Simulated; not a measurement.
# C: a failed or faulty run and its cure

System: C (6 atoms in the cell).
Method of the first run: DFT, PBEsol, plane waves, PAW.

The structure derives from a Materials Project entry. Text and figures count atoms from 1; the logs count them from 0 in places.

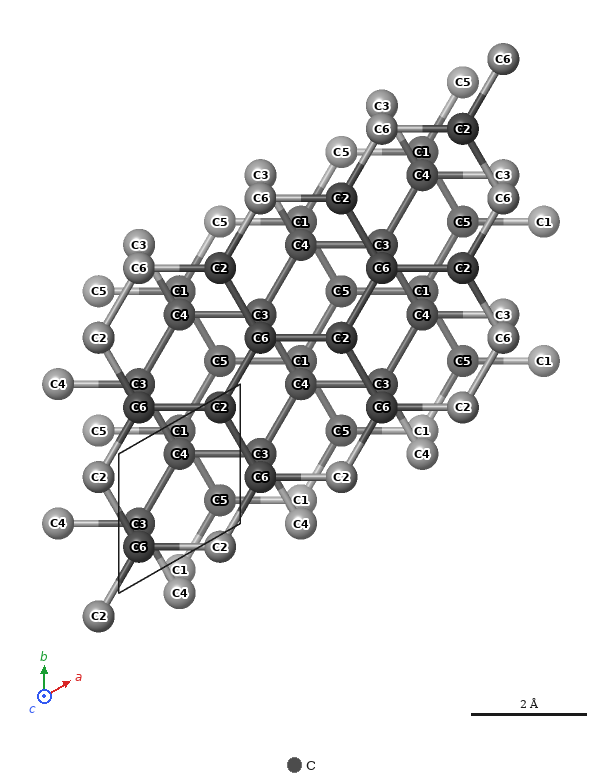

Figure 1. The input geometry (ball-and-stick view of the cell of the calculation, repeated 3 × 2 × 1, along the c axis; neighbours outside the cell are drawn fainter; atoms are numbered from 1 in the order of the input). Near neighbours in the crystal (not all of them lie inside the picture): C has 3 C at 1.42 Å.

Input, the first run:
```yaml
crystal:
  lattice:
    - [0.0, 2.4588631543, 0.0]
    - [-2.1294220588, 1.2294315772, 0.0088643343]
    - [-0.9909511319, 0.6147157886, 10.8839107624]
  atoms:
    - { symbol: Cx, position: [0.5000004975, 0.916650595, 0.1666968199] }
    - { symbol: C, position: [0.8333338309, -0.083349405, 0.8333634866] }
    - { symbol: C, position: [0.1666671642, 0.416650595, 0.5000301532] }
    - { symbol: C, position: [0.4999995025, -0.250000595, 0.5000031801] }
    - { symbol: C, position: [0.8333328358, 0.249999405, 0.1666698468] }
    - { symbol: C, position: [0.1666661691, 0.249999405, 0.8333365134] }
basis:
  ecutwfc: 420
kpoints:
  mp_grid: { grid: [12, 12, 3] }
hamiltonian:
  xc: pbesol
scf:
  occupations: { method: gaussian, width: 0.05 }
  max_iter: 60
output:
  forces: true
  eigenvalues: true
  stress: true
```

Launched with:
```bash
dft run input.yaml --threads 2 --pin off --max-ram 5120MiB --backend cpu --events-out ev --progress --plain --runs-dir out
```

Hardware: 2 threads of AMD EPYC (Zen 3), 32 GiB of memory available, shared host.

Output (the first run):
```
Error: YAML parse error: error: line 7 column 17: `Cx` is not an element symbol (H … Og, case-exact)
 --> <input>:7:17
  |
5 |     - [-0.9909511319, 0.6147157886, 10.8839107624]
6 |   atoms:
7 |     - { symbol: Cx, position: [0.5000004975, 0.916650595, 0.1666968199] }
  |                 ^ `Cx` is not an element symbol (H … Og, case-exact)
8 |     - { symbol: C, position: [0.8333338309, -0.083349405, 0.8333634866] }
9 |     - { symbol: C, position: [0.1666671642, 0.416650595, 0.5000301532] }
  |
```

### Diagnose this run and give a change of the input that cures it.

The input was spoiled on purpose: an unknown element (`crystal.atoms[0].symbol`). The program refused the input: “YAML parse error: error: line 7 column 17: `Cx` is not an element symbol (H … Og, case-exact) --> <input>:7:17 | 5 | - [-0.9909511319, 0.6147157886, 10.8839107624] 6 | atoms: 7 | - { symbol: Cx, position: [0.5000004975, 0.916650595, 0.1666968199] } | ^ `Cx` is not an element symbol (H … Og, case-exact) 8 | - { symbol: …”

A run of the same system that converges differs from this input as follows (lines with − go, lines with + come):
```diff
-    - { symbol: Cx, position: [0.5000004975, 0.916650595, 0.1666968199] }
+    - { symbol: C, position: [0.5000004975, 0.916650595, 0.1666968199] }
-  max_iter: 60
```

Output, shortened to warnings, some set-up lines, iterations and results (the second run):
```
Basis set: ecut = 420 eV, 1083 PW (Γ), exchange–correlation on 36×36×150 points (8 copies of the dense FFT grid, shifted against one another)
Symmetry: 2 space group operations
k-points: 218 of 432
Initial density: superposition of atomic densities (neutral atoms: chi_scale 0, normalization atom), corrected by the library's trained network
[...]
SCF iter   1: F=—  HF=-1480.132175 eV  |F-HF|=—  |Δ(HF+E_count)|=         —  Δρ=3.53e-3  dr2=3.60e-3  ethr=1.77e-3  ⟨swp⟩=6.1  Hψ=20659  notcnv=0  defer=2
SCF iter   2: F=—  HF=-1480.132626 eV  |F-HF|=—  |Δ(HF+E_count)|=   4.50e-4  Δρ=6.52e-4  dr2=1.98e-4  ethr=1.50e-5  ⟨swp⟩=2.1  Hψ=8894  notcnv=0  defer=139
SCF iter   3: F=—  HF=-1480.132600 eV  |F-HF|=—  |Δ(HF+E_count)|=   2.55e-5  Δρ=4.56e-4  dr2=1.46e-4  ethr=8.24e-7  ⟨swp⟩=2.0  Hψ=6204  notcnv=0  defer=139
SCF iter   4: F=—  HF=-1480.132564 eV  |F-HF|=—  |Δ(HF+E_count)|=   3.60e-5  Δρ=5.05e-5  dr2=1.40e-6  ethr=6.10e-7  ⟨swp⟩=2.5  Hψ=6069  notcnv=0  defer=139
SCF iter   5: F=—  HF=-1480.132538 eV  |F-HF|=—  |Δ(HF+E_count)|=   2.57e-5  Δρ=1.86e-5  dr2=2.30e-7  ethr=5.85e-9  ⟨swp⟩=2.5  Hψ=6238  notcnv=0  defer=139
SCF iter   6: F=-1480.132538 eV  HF=-1480.132538 eV  |F-HF|=2.76e-9  |Δ(HF+E_count)|=   2.69e-8  Δρ=2.95e-6  dr2=3.87e-9  ethr=4.17e-10  ⟨swp⟩=9.2  Hψ=18395  notcnv=0
SCF 1 converged in 6 iterations: F = -1480.132538 eV  dr2 = 3.87e-9
SCF converged after 6 iterations
Free energy (F): -1480.132538 eV
Harris-Foulkes:  -1480.132538 eV  (|F-HF|=2.76e-9)
Internal energy: -1480.132183 eV  (E = F + TS)
E sigma→0 (E₀):  -1480.132361 eV
Entropy (-TS):   -0.000355 eV (-0.059 meV/atom)
Fermi energy:    6.125589 eV
--- Per-component energies (eV) ---
  E_band       = -72.457507
  E_kinetic    = 544.875419
  E_local      = -1046.666167  (includes V_loc(G=0)·N_el)
  E_nonlocal   = 164.512486
  E_hartree    = 330.679939
  E_xc         = -285.507158
  E_vxc        = -354.829179  (∫ρ·V_xc dr)
  E_paw        = -572.885693  (= ΣΔE_a)
  E_vpaw       = -41.710121  (= ΣTr[D̂ρ^β])
  E_aug_tail   = 0.000050  (compensation charges beyond the density's cutoff)
  E_ewald      = -615.267664
  E_core_change = 0.126603  (= ΣΔE_core)
  E_smearing   = -0.000355  (= −TS)
  E_closure    = -0.000000  (closes the sum)
  Σ components = -1480.132538   (vs F -1480.132538, Δ=0.00e0)
--- Forces (eV/Å), atoms counted from 1 ---
  atom   1  C     -0.00239291    -0.00403603     0.00802651
  atom   2  C      0.00107468     0.00270134    -0.00540670
  atom   3  C      0.00130803     0.00281576     0.00763091
  atom   4  C     -0.00130803    -0.00281576    -0.00763091
  atom   5  C     -0.00107468    -0.00270134     0.00540670
  atom   6  C      0.00239291     0.00403603    -0.00802651
  max |Σ_I F_I| component: 0.00e0 eV/Å
--- Stress (GPa, compression-positive) ---
        0.035780       0.019549      -0.053345
        0.019549       0.059450      -0.097610
       -0.053345      -0.097610       0.031870
  P = ⅓ Tr σ = 0.0424 GPa (0.424 kbar)
```

The two runs side by side:

```tsv
quantity	the first run	the second run
outcome	refused	converged
free energy per atom (eV)	–	−246.6888
gap on the mesh (eV)	–	0.09
pressure (GPa)	–	0.04
volume per atom (Å³)	–	9.49
largest force (eV/Å)	–	0.009
SCF iterations	–	6
irreducible k-points	–	218
plane waves at Γ	–	1083
```
